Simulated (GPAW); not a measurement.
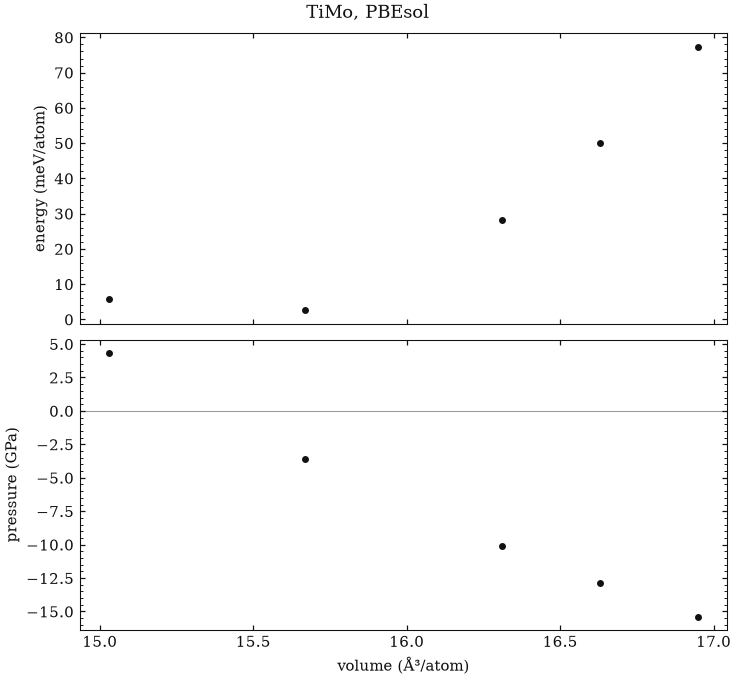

The picture above shows the energy and pressure against volume for TiMo, space group Cmmm (No. 65).

Cell as given: a = 2.848 Å, b = 2.848 Å, c = 4.251 Å, α = 90.00°, β = 90.00°, γ = 111.95°; 2 atoms.

How it was computed, with GPAW 26.7.0: PAW DFT in plane waves, on a grid or in atomic orbitals, no spin polarisation; energies at scaled volumes of the given cell, shape and fractions fixed, counted from the fit's minimum, third-order Birch-Murnaghan fit. Level: PBEsol.

k mesh 8×8×5; occupations Fermi–Dirac; smearing width 0.05 eV; potentials PAW data sets made by gpaw setup for the functional; wave cutoff 600 eV; program settings basis pw.

The points at volume 15.35 Å³/atom and 15.99 Å³/atom are left out of the plot. What values does the calculation give there?

```json
{"volume (Å³/atom)": "15.35", "energy (meV/atom)": "0.14", "pressure (GPa)": "0.17"}
{"volume (Å³/atom)": "15.99", "energy (meV/atom)": "12.10", "pressure (GPa)": "-7.02"}
```

Limits of the calculation: the atomic fractions, and in a volume scan the shape, are frozen while scaling, which makes layered, chain and framework solids too stiff.

The PBEsol equation of state behind this (2 atoms in its input) took 3.5 min of wall time on one thread of Arm Neoverse V2. The host was shared, so the time is rough.
